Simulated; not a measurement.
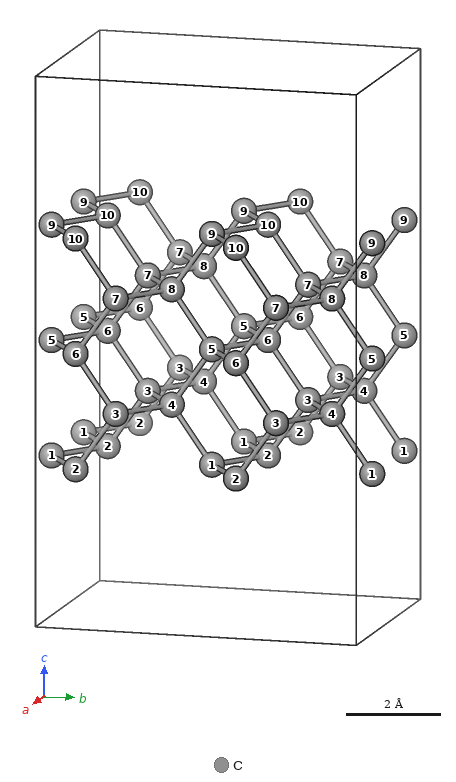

The starting structure (ball-and-stick view of the 2 × 2 repeat of the cell, with the vacuum cut short, seen slightly off an axis; atoms are numbered from 1 in the order of the input). An atom can appear more than once, as a periodic image. Near neighbours in the periodic cell (some may lie outside the picture): C has 3 C at 1.55 Å; C has 4 C at 1.55 Å.

# Geometry relaxation of C (part 1 of 2)

- system: C (slab, 10 atoms in the cell)
- method: DFT PBE, scalar-relativistic, plane waves, PAW, PAW set soft_1, no spin polarisation

The structure derives from an entry of the Crystallography Open Database. The input holds or restrains some coordinates. Figures and captions count atoms from 1; the log counts them from 0 in places.

What the program printed:
```
Engine: dft, aarch64-unknown-linux-gnu
Pseudopotentials: kind: paw
Pseudopotential: C, paw, valence charge 4, recommended cutoff 420 eV (normal), [file]
Functional definition: PBE
  parameter kappa = 0.804
  parameter beta = 0.06672455060314922
  exchange = pbe_x(kappa = kappa, mu = beta*pi^2/3)
  correlation = pbe_c(beta = beta)
Crystal: 10 atoms, lattice volume = 171.836 Å³
Basis set: ecut = 420 eV, 3345 PW (Γ), exchange–correlation on 36×48×256 points (8 copies of the dense FFT grid, shifted against one another)
Bands: 30, of which v1, the nominal top of the filled ones, is band 20 counted from 1 (19 counted from 0)
Symmetry: 4 space group operations
k-points: 30 of 80
Non-local potential: C, projectors of the file, l = 0: 2, l = 1: 2, l = 2: 1
PAW form: soft (Blöchl's): semilocal exchange-correlation on the pseudo side does not see the compensation charge
PAW one-centre angular grid: C, 110 points (default); XC on 64 Gauss nodes
Initial density: superposition of atomic densities (neutral atoms: chi_scale 0, normalization atom)
Initial wavefunctions: pseudopotential atomic-orbital guess
Functional: x = pbe(κ = 0.804, μ = 0.2195149727645171), c = pbe(β = 0.06672455060314922)
SCF iter   1: F=—  HF=-2503.071765 eV  |F-HF|=—  |Δ(HF+E_count)|=         —  Δρ=7.39e-2  dr2=7.52e0  ethr=3.10e-3  p=0.000 e·Å  D=4.84e-14 V/Å  ΔV_dip=-0.00 eV  dr2_dipole=7.11e-8  V_vac-E_F(+/−)=8.31/8.31 eV  ⟨swp⟩=8.6  Hψ=5607  notcnv=0  defer=27
efield: sawtooth ramp at fractional position 0.9800 (placed from the atoms, in the widest stretch of the axis that holds none; the zero of the levels goes with the place), width 0.0400; the density the first Hamiltonian is built on has a dipole p = 0.000 e·Å; the dipole correction subtracts the counter field D = 4.84e-14 V/Å, which shifts the + side's vacuum level by -0.00 eV against the − side's; the planar-averaged density in the ramp window peaks in size at 1.0e-7 e/Å³
preconditioner: auto → LDOS  [metal: Δε(μ)=0.014 eV  Ē_g=15.310 eV  σ=0.050 eV  W_gap=0.16  n_scr=26 (ndim 8)  ℏωp=17.9 eV  f_vac=0.555  D(μ)=3.58/eV (n_scr^D=20)  β→1.0]
SCF iter   2: F=—  HF=-2500.681706 eV  |F-HF|=—  |Δ(HF+E_count)|=    2.39e0  Δρ=2.00e-2  dr2=6.82e-1  ethr=3.10e-3  p=-0.000 e·Å  D=-1.11e-4 V/Å  ΔV_dip=0.00 eV  dr2_dipole=2.72e-5  V_vac-E_F(+/−)=6.53/6.53 eV  ⟨swp⟩=4.1  Hψ=2521  notcnv=0  defer=110
SCF iter   3: F=—  HF=-2500.574001 eV  |F-HF|=—  |Δ(HF+E_count)|=   1.08e-1  Δρ=4.96e-3  dr2=9.23e-2  ethr=1.71e-3  p=-0.000 e·Å  D=-1.39e-5 V/Å  ΔV_dip=0.00 eV  dr2_dipole=1.07e-8  V_vac-E_F(+/−)=6.52/6.51 eV  ⟨swp⟩=2.9  Hψ=1640  notcnv=0  defer=112
SCF iter   4: F=—  HF=-2500.554331 eV  |F-HF|=—  |Δ(HF+E_count)|=   1.97e-2  Δρ=1.80e-3  dr2=1.22e-2  ethr=2.31e-4  p=-0.000 e·Å  D=-7.55e-6 V/Å  ΔV_dip=0.00 eV  dr2_dipole=3.15e-9  V_vac-E_F(+/−)=6.24/6.24 eV  ⟨swp⟩=3.3  Hψ=1790  notcnv=0  defer=109
SCF iter   5: F=—  HF=-2500.552044 eV  |F-HF|=—  |Δ(HF+E_count)|=   2.29e-3  Δρ=5.45e-4  dr2=1.22e-3  ethr=3.04e-5  p=0.000 e·Å  D=2.29e-7 V/Å  ΔV_dip=-0.00 eV  dr2_dipole=3.48e-12  V_vac-E_F(+/−)=6.12/6.12 eV  ⟨swp⟩=2.6  Hψ=1597  notcnv=0  defer=109
SCF iter   6: F=—  HF=-2500.551826 eV  |F-HF|=—  |Δ(HF+E_count)|=   2.18e-4  Δρ=1.70e-4  dr2=1.18e-4  ethr=3.04e-6  p=0.000 e·Å  D=2.04e-6 V/Å  ΔV_dip=-0.00 eV  dr2_dipole=3.46e-11  V_vac-E_F(+/−)=6.06/6.06 eV  ⟨swp⟩=2.4  Hψ=1546  notcnv=0  defer=109
SCF iter   7: F=-2500.551804 eV  HF=-2500.551810 eV  |F-HF|=5.78e-6  |Δ(HF+E_count)|=   1.57e-5  Δρ=6.53e-5  dr2=1.25e-5  ethr=5.63e-8  p=0.000 e·Å  D=1.02e-6 V/Å  ΔV_dip=-0.00 eV  dr2_dipole=2.31e-11  V_vac-E_F(+/−)=6.04/6.04 eV  ⟨swp⟩=24.9  Hψ=11969  notcnv=0
SCF 1 converged in 7 iterations: F = -2500.551804 eV  dr2 = 1.25e-5
  greatest PAW one-centre occupation: 0.649 electrons in one spin orbital (limit 2), on the C atom at site 5 (counted from 0), in its partial waves of l = 0
relax step   1: F+E_penalty+E_count = -2500.55180442 eV  Δ(F+E_penalty+E_count) = +0.000e0 eV  max|allowed force component| = 4.410e0 eV/Å  Δτ_max = 0.0000 Å  (7 SCF iters, dr2 threshold 2.25e-5 eV, accepted)
Initial density: handed on by an earlier stage of this run
Initial wavefunctions: those handed on with the density
iter 1 solved again at ethr=6.19e-4 eV; its pass at ethr=3.10e-3 eV (dr2=2.48e-1 eV) is discarded
SCF iter   1: F=—  HF=-2501.249167 eV  |F-HF|=—  |Δ(HF+E_count)|=         —  Δρ=1.17e-2  dr2=2.65e-1  ethr=6.19e-4  p=0.000 e·Å  D=1.03e-6 V/Å  ΔV_dip=-0.00 eV  dr2_dipole=6.75e-3  V_vac-E_F(+/−)=6.04/6.04 eV  ⟨swp⟩=2.1  Hψ=4304  notcnv=0  defer=111
efield: sawtooth ramp at fractional position 0.9800 (handed on by an earlier solve), width 0.0400; the density the first Hamiltonian is built on has a dipole p = 0.000 e·Å; the dipole correction subtracts the counter field D = 1.03e-6 V/Å, which shifts the + side's vacuum level by -0.00 eV against the − side's; the planar-averaged density in the ramp window peaks in size at 1.3e-6 e/Å³
preconditioner: auto → LDOS  [insulator: Δε(μ)=0.067 eV  Ē_g=15.067 eV  σ=0.050 eV  W_gap=0.64  n_scr=26 (ndim 8)  ℏωp=17.9 eV  f_vac=0.568  D(μ)=2.14/eV (n_scr^D=8)  ε∞_Penn≈2.4  β→1.0]
SCF iter   2: F=—  HF=-2501.235113 eV  |F-HF|=—  |Δ(HF+E_count)|=   1.41e-2  Δρ=1.05e-2  dr2=1.31e0  ethr=6.19e-4  p=0.020 e·Å  D=2.16e-2 V/Å  ΔV_dip=-0.41 eV  dr2_dipole=4.41e-1  V_vac-E_F(+/−)=5.52/5.93 eV  ⟨swp⟩=3.9  Hψ=1878  notcnv=0  defer=109  recentre
SCF iter   3: F=—  HF=-2501.177351 eV  |F-HF|=—  |Δ(HF+E_count)|=   5.78e-2  Δρ=2.52e-3  dr2=1.94e-2  ethr=6.19e-4  p=0.011 e·Å  D=1.18e-2 V/Å  ΔV_dip=-0.23 eV  dr2_dipole=3.55e-3  V_vac-E_F(+/−)=5.82/6.05 eV  ⟨swp⟩=2.8  Hψ=1590  notcnv=0  defer=108
SCF iter   4: F=—  HF=-2501.176565 eV  |F-HF|=—  |Δ(HF+E_count)|=   7.86e-4  Δρ=5.34e-4  dr2=1.69e-3  ethr=4.85e-5  p=0.014 e·Å  D=1.50e-2 V/Å  ΔV_dip=-0.29 eV  dr2_dipole=3.41e-4  V_vac-E_F(+/−)=5.75/6.04 eV  ⟨swp⟩=2.4  Hψ=1439  notcnv=0  defer=110
SCF iter   5: F=—  HF=-2501.176520 eV  |F-HF|=—  |Δ(HF+E_count)|=   4.44e-5  Δρ=1.35e-4  dr2=3.72e-5  ethr=2.50e-7  p=0.015 e·Å  D=1.62e-2 V/Å  ΔV_dip=-0.31 eV  dr2_dipole=2.98e-7  V_vac-E_F(+/−)=5.74/6.04 eV  ⟨swp⟩=25.7  Hψ=12231  notcnv=0
SCF iter   6: F=-2501.176526 eV  HF=-2501.176527 eV  |F-HF|=8.20e-7  |Δ(HF+E_count)|=   6.18e-6  Δρ=4.80e-5  dr2=5.15e-6  ethr=9.29e-8  p=0.016 e·Å  D=1.66e-2 V/Å  ΔV_dip=-0.32 eV  dr2_dipole=3.67e-9  V_vac-E_F(+/−)=5.73/6.04 eV  ⟨swp⟩=19.8  Hψ=10544  notcnv=0
SCF 2 converged in 6 iterations: F = -2501.176526 eV  dr2 = 5.15e-6
  Residual-converged pass: ⟨swp⟩=1.0  Hψ=1020  notcnv=0  max |occ|·‖R‖ = 7.0e-9 eV (tolerance 1.0e-8 eV)  dr2=5.15e-6  dr2_onsite=3.77e-8  max |Δocc| = 3.2e-10
  greatest PAW one-centre occupation: 0.652 electrons in one spin orbital (limit 2), on the C atom at site 9 (counted from 0), in its partial waves of l = 0
relax step   2: F+E_penalty+E_count = -2501.17652584 eV  Δ(F+E_penalty+E_count) = -6.247e-1 eV  max|allowed force component| = 1.965e0 eV/Å  Δτ_max = 0.1106 Å  (6 SCF iters, dr2 threshold 1.00e-4 eV, accepted)
iter 1 solved again at ethr=1.24e-3 eV; its pass at ethr=3.10e-3 eV (dr2=4.95e-1 eV) is discarded
SCF iter   1: F=—  HF=-2501.459403 eV  |F-HF|=—  |Δ(HF+E_count)|=         —  Δρ=1.85e-2  dr2=4.97e-1  ethr=1.24e-3  p=0.016 e·Å  D=1.66e-2 V/Å  ΔV_dip=-0.32 eV  dr2_dipole=1.17e-2  V_vac-E_F(+/−)=5.70/6.01 eV  ⟨swp⟩=1.0  Hψ=5011  notcnv=0  defer=72
efield: sawtooth ramp at fractional position 0.9800 (handed on by an earlier solve), width 0.0400; the density the first Hamiltonian is built on has a dipole p = 0.016 e·Å; the dipole correction subtracts the counter field D = 1.66e-2 V/Å, which shifts the + side's vacuum level by -0.32 eV against the − side's; the planar-averaged density in the ramp window peaks in size at 6.6e-7 e/Å³
preconditioner: auto → LDOS  [metal: Δε(μ)=0.031 eV  Ē_g=15.246 eV  σ=0.050 eV  W_gap=0.34  n_scr=26 (ndim 8)  ℏωp=17.9 eV  f_vac=0.577  D(μ)=2.27/eV (n_scr^D=8)  β→1.0]
SCF iter   2: F=—  HF=-2501.359330 eV  |F-HF|=—  |Δ(HF+E_count)|=   1.00e-1  Δρ=9.23e-3  dr2=2.42e-1  ethr=1.24e-3  p=0.057 e·Å  D=6.01e-2 V/Å  ΔV_dip=-1.15 eV  dr2_dipole=4.45e-3  V_vac-E_F(+/−)=4.88/6.03 eV  ⟨swp⟩=4.2  Hψ=2098  notcnv=0  defer=77
SCF iter   3: F=—  HF=-2501.286313 eV  |F-HF|=—  |Δ(HF+E_count)|=   7.30e-2  Δρ=1.05e-3  dr2=5.00e-3  ethr=6.04e-4  p=0.042 e·Å  D=4.45e-2 V/Å  ΔV_dip=-0.85 eV  dr2_dipole=1.02e-3  V_vac-E_F(+/−)=5.20/6.05 eV  ⟨swp⟩=3.2  Hψ=1793  notcnv=0  defer=110
SCF iter   4: F=—  HF=-2501.285869 eV  |F-HF|=—  |Δ(HF+E_count)|=   4.44e-4  Δρ=2.95e-4  dr2=1.99e-4  ethr=1.25e-5  p=0.042 e·Å  D=4.47e-2 V/Å  ΔV_dip=-0.85 eV  dr2_dipole=2.34e-5  V_vac-E_F(+/−)=5.20/6.05 eV  ⟨swp⟩=2.2  Hψ=1586  notcnv=0  defer=111
SCF iter   5: F=-2501.285907 eV  HF=-2501.285907 eV  |F-HF|=7.96e-7  |Δ(HF+E_count)|=   3.86e-5  Δρ=5.79e-5  dr2=8.34e-6  ethr=2.50e-7  p=0.043 e·Å  D=4.51e-2 V/Å  ΔV_dip=-0.86 eV  dr2_dipole=9.58e-8  V_vac-E_F(+/−)=5.20/6.06 eV  ⟨swp⟩=24.1  Hψ=11722  notcnv=0
SCF 3 converged in 5 iterations: F = -2501.285907 eV  dr2 = 8.34e-6
  greatest PAW one-centre occupation: 0.673 electrons in one spin orbital (limit 2), on the C atom at site 9 (counted from 0), in its partial waves of l = 0
relax step   3: F+E_penalty+E_count = -2501.28590650 eV  Δ(F+E_penalty+E_count) = -1.094e-1 eV  max|allowed force component| = 1.193e0 eV/Å  Δτ_max = 0.1558 Å  (5 SCF iters, dr2 threshold 1.00e-4 eV, accepted)
iter 1 solved again at ethr=5.49e-4 eV; its pass at ethr=3.10e-3 eV (dr2=2.20e-1 eV) is discarded
SCF iter   1: F=—  HF=-2501.451194 eV  |F-HF|=—  |Δ(HF+E_count)|=         —  Δρ=1.09e-2  dr2=2.29e-1  ethr=5.49e-4  p=0.043 e·Å  D=4.51e-2 V/Å  ΔV_dip=-0.86 eV  dr2_dipole=3.88e-2  V_vac-E_F(+/−)=5.24/6.10 eV  ⟨swp⟩=1.6  Hψ=3922  notcnv=0  defer=118
efield: sawtooth ramp at fractional position 0.9800 (handed on by an earlier solve), width 0.0400; the density the first Hamiltonian is built on has a dipole p = 0.043 e·Å; the dipole correction subtracts the counter field D = 4.51e-2 V/Å, which shifts the + side's vacuum level by -0.86 eV against the − side's; the planar-averaged density in the ramp window peaks in size at 8.0e-7 e/Å³
preconditioner: auto → LDOS  [metal: Δε(μ)=0.048 eV  Ē_g=14.984 eV  σ=0.050 eV  W_gap=0.43  n_scr=26 (ndim 8)  ℏωp=17.9 eV  f_vac=0.571  D(μ)=2.06/eV (n_scr^D=8)  β→1.0]
SCF iter   2: F=—  HF=-2501.432063 eV  |F-HF|=—  |Δ(HF+E_count)|=   1.91e-2  Δρ=6.19e-3  dr2=1.18e-1  ethr=5.49e-4  p=0.020 e·Å  D=2.11e-2 V/Å  ΔV_dip=-0.40 eV  dr2_dipole=2.45e-3  V_vac-E_F(+/−)=5.66/6.06 eV  ⟨swp⟩=4.0  Hψ=2074  notcnv=0  defer=118
SCF iter   3: F=—  HF=-2501.395203 eV  |F-HF|=—  |Δ(HF+E_count)|=   3.69e-2  Δρ=7.90e-4  dr2=2.16e-3  ethr=2.96e-4  p=0.032 e·Å  D=3.32e-2 V/Å  ΔV_dip=-0.63 eV  dr2_dipole=2.89e-4  V_vac-E_F(+/−)=5.43/6.06 eV  ⟨swp⟩=3.0  Hψ=1588  notcnv=0  defer=119
SCF iter   4: F=—  HF=-2501.395033 eV  |F-HF|=—  |Δ(HF+E_count)|=   1.70e-4  Δρ=2.10e-4  dr2=1.20e-4  ethr=5.40e-6  p=0.032 e·Å  D=3.32e-2 V/Å  ΔV_dip=-0.63 eV  dr2_dipole=3.20e-5  V_vac-E_F(+/−)=5.43/6.06 eV  ⟨swp⟩=2.3  Hψ=1698  notcnv=0  defer=118
SCF iter   5: F=-2501.395028 eV  HF=-2501.395037 eV  |F-HF|=9.21e-6  |Δ(HF+E_count)|=   4.45e-6  Δρ=6.20e-5  dr2=1.19e-5  ethr=2.50e-7  p=0.031 e·Å  D=3.29e-2 V/Å  ΔV_dip=-0.63 eV  dr2_dipole=1.95e-6  V_vac-E_F(+/−)=5.43/6.06 eV  ⟨swp⟩=23.2  Hψ=11090  notcnv=0
SCF 4 converged in 5 iterations: F = -2501.395028 eV  dr2 = 1.19e-5
  greatest PAW one-centre occupation: 0.663 electrons in one spin orbital (limit 2), on the C atom at site 9 (counted from 0), in its partial waves of l = 0
relax step   4: F+E_penalty+E_count = -2501.39502798 eV  Δ(F+E_penalty+E_count) = -1.091e-1 eV  max|allowed force component| = 4.512e-1 eV/Å  Δτ_max = 0.0910 Å  (5 SCF iters, dr2 threshold 1.00e-4 eV, accepted)
SCF iter   1: F=—  HF=-2501.419530 eV  |F-HF|=—  |Δ(HF+E_count)|=         —  Δρ=4.83e-3  dr2=4.12e-2  ethr=1.18e-3  p=0.031 e·Å  D=3.29e-2 V/Å  ΔV_dip=-0.63 eV  dr2_dipole=4.62e-3  V_vac-E_F(+/−)=5.41/6.04 eV  ⟨swp⟩=3.1  Hψ=2108  notcnv=0  defer=113
efield: sawtooth ramp at fractional position 0.9800 (handed on by an earlier solve), width 0.0400; the density the first Hamiltonian is built on has a dipole p = 0.031 e·Å; the dipole correction subtracts the counter field D = 3.29e-2 V/Å, which shifts the + side's vacuum level by -0.63 eV against the − side's; the planar-averaged density in the ramp window peaks in size at 4.0e-7 e/Å³
preconditioner: auto → LDOS  [insulator: Δε(μ)=0.057 eV  Ē_g=15.099 eV  σ=0.050 eV  W_gap=0.57  n_scr=26 (ndim 8)  ℏωp=17.9 eV  f_vac=0.574  D(μ)=2.04/eV (n_scr^D=8)  ε∞_Penn≈2.4  β→1.0]
SCF iter   2: F=—  HF=-2501.415837 eV  |F-HF|=—  |Δ(HF+E_count)|=   3.69e-3  Δρ=2.36e-3  dr2=2.06e-2  ethr=1.03e-4  p=0.036 e·Å  D=3.76e-2 V/Å  ΔV_dip=-0.72 eV  dr2_dipole=1.10e-3  V_vac-E_F(+/−)=5.34/6.05 eV  ⟨swp⟩=3.6  Hψ=2249  notcnv=0  defer=115
SCF iter   3: F=—  HF=-2501.410275 eV  |F-HF|=—  |Δ(HF+E_count)|=   5.56e-3  Δρ=3.19e-4  dr2=3.40e-4  ethr=5.15e-5  p=0.031 e·Å  D=3.30e-2 V/Å  ΔV_dip=-0.63 eV  dr2_dipole=5.75e-5  V_vac-E_F(+/−)=5.42/6.05 eV  ⟨swp⟩=2.5  Hψ=1512  notcnv=0  defer=115
SCF iter   4: F=-2501.410223 eV  HF=-2501.410239 eV  |F-HF|=1.65e-5  |Δ(HF+E_count)|=   3.52e-5  Δρ=8.08e-5  dr2=2.02e-5  ethr=7.28e-8  p=0.031 e·Å  D=3.28e-2 V/Å  ΔV_dip=-0.62 eV  dr2_dipole=3.29e-6  V_vac-E_F(+/−)=5.43/6.05 eV  ⟨swp⟩=22.5  Hψ=11594  notcnv=0
SCF 5 converged in 4 iterations: F = -2501.410223 eV  dr2 = 2.02e-5
  greatest PAW one-centre occupation: 0.664 electrons in one spin orbital (limit 2), on the C atom at site 9 (counted from 0), in its partial waves of l = 0
relax step   5: F+E_penalty+E_count = -2501.41022287 eV  Δ(F+E_penalty+E_count) = -1.519e-2 eV  max|allowed force component| = 1.073e-1 eV/Å  Δτ_max = 0.0334 Å  (4 SCF iters, dr2 threshold 2.91e-5 eV, accepted)
SCF iter   1: F=—  HF=-2501.411377 eV  |F-HF|=—  |Δ(HF+E_count)|=         —  Δρ=1.02e-3  dr2=2.16e-3  ethr=5.47e-5  p=0.031 e·Å  D=3.28e-2 V/Å  ΔV_dip=-0.62 eV  dr2_dipole=4.26e-4  V_vac-E_F(+/−)=5.43/6.05 eV  ⟨swp⟩=2.0  Hψ=2025  notcnv=0  defer=118
efield: sawtooth ramp at fractional position 0.9800 (handed on by an earlier solve), width 0.0400; the density the first Hamiltonian is built on has a dipole p = 0.031 e·Å; the dipole correction subtracts the counter field D = 3.28e-2 V/Å, which shifts the + side's vacuum level by -0.62 eV against the − side's; the planar-averaged density in the ramp window peaks in size at 9.1e-7 e/Å³
preconditioner: auto → LDOS  [insulator: Δε(μ)=0.058 eV  Ē_g=15.079 eV  σ=0.050 eV  W_gap=0.55  n_scr=26 (ndim 8)  ℏωp=17.9 eV  f_vac=0.573  D(μ)=1.99/eV (n_scr^D=8)  ε∞_Penn≈2.4  β→1.0]
SCF iter   2: F=—  HF=-2501.411142 eV  |F-HF|=—  |Δ(HF+E_count)|=   2.35e-4  Δρ=4.43e-4  dr2=9.17e-4  ethr=5.41e-6  p=0.030 e·Å  D=3.19e-2 V/Å  ΔV_dip=-0.61 eV  dr2_dipole=1.87e-4  V_vac-E_F(+/−)=5.44/6.05 eV  ⟨swp⟩=2.4  Hψ=1948  notcnv=0  defer=116
SCF iter   3: F=—  HF=-2501.410986 eV  |F-HF|=—  |Δ(HF+E_count)|=   1.56e-4  Δρ=5.99e-5  dr2=9.67e-6  ethr=2.29e-6  p=0.031 e·Å  D=3.29e-2 V/Å  ΔV_dip=-0.63 eV  dr2_dipole=5.55e-7  V_vac-E_F(+/−)=5.42/6.05 eV  ⟨swp⟩=2.2  Hψ=1329  notcnv=0  defer=116
SCF iter   4: F=—  HF=-2501.411068 eV  |F-HF|=—  |Δ(HF+E_count)|=   8.19e-5  Δρ=1.80e-5  dr2=1.93e-6  ethr=2.42e-8  p=0.031 e·Å  D=3.29e-2 V/Å  ΔV_dip=-0.63 eV  dr2_dipole=3.81e-7  V_vac-E_F(+/−)=5.42/6.05 eV  ⟨swp⟩=2.9  Hψ=1740  notcnv=0  defer=116
SCF iter   5: F=-2501.411068 eV  HF=-2501.411068 eV  |F-HF|=5.70e-8  |Δ(HF+E_count)|=   1.92e-8  Δρ=4.31e-6  dr2=5.27e-8  ethr=2.50e-10  p=0.031 e·Å  D=3.29e-2 V/Å  ΔV_dip=-0.63 eV  dr2_dipole=1.25e-8  V_vac-E_F(+/−)=5.42/6.05 eV  ⟨swp⟩=18.0  Hψ=9077  notcnv=0
SCF 6 converged in 5 iterations: F = -2501.411068 eV  dr2 = 5.27e-8
relax step   6: F+E_penalty+E_count = -2501.41106843 eV  Δ(F+E_penalty+E_count) = -8.456e-4 eV  max|allowed force component| = 8.863e-3 eV/Å  Δτ_max = 0.0073 Å  (5 SCF iters, accepted)
```

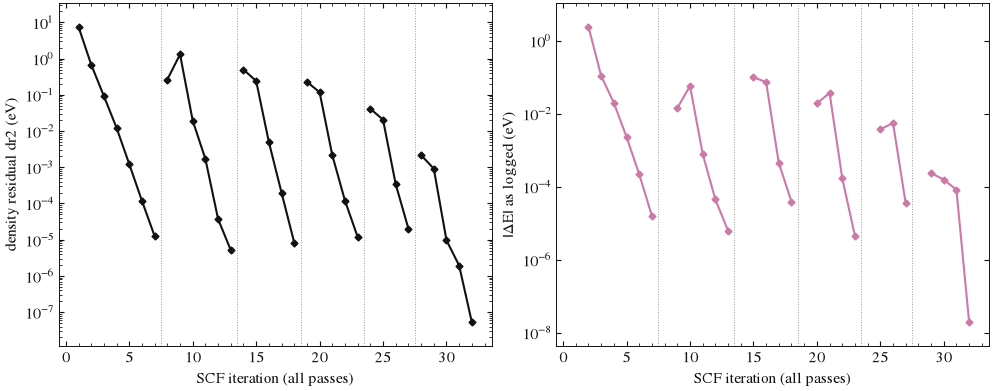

Convergence of the self-consistent field: density residual dr2 and size of the energy change against the SCF iteration. The dotted lines part the SCF passes of the relaxation: geometry steps, rejected trials and re-solves on a re-selected basis. The 6 passes take 4 to 7 iterations each, 32 in all.

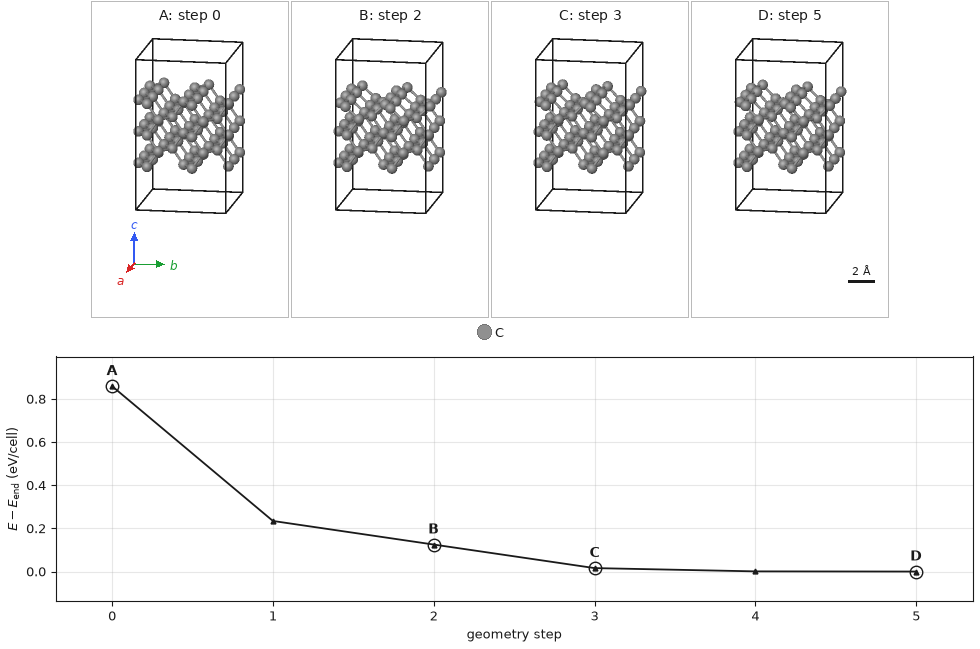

Frames of the restrained relaxation (ball-and-stick view of the 3 × 2 repeat of the cell, with the vacuum cut short, seen slightly off an axis) above the curves, on which the letters mark them (the first geometry is step 0 here and step 1 in the log).

A run of the PBE relaxation behind this (10 atoms in its input) took 21 s of wall time on 2 threads of AMD EPYC 9R45 (Zen 5), with a peak memory of 0.51 GiB. The command was `dft run input.yaml --threads 2 --pin off --max-ram 6144MiB --backend cpu --events-out ev --progress --plain --runs-dir out`. The host was shared, and the program was a development build.
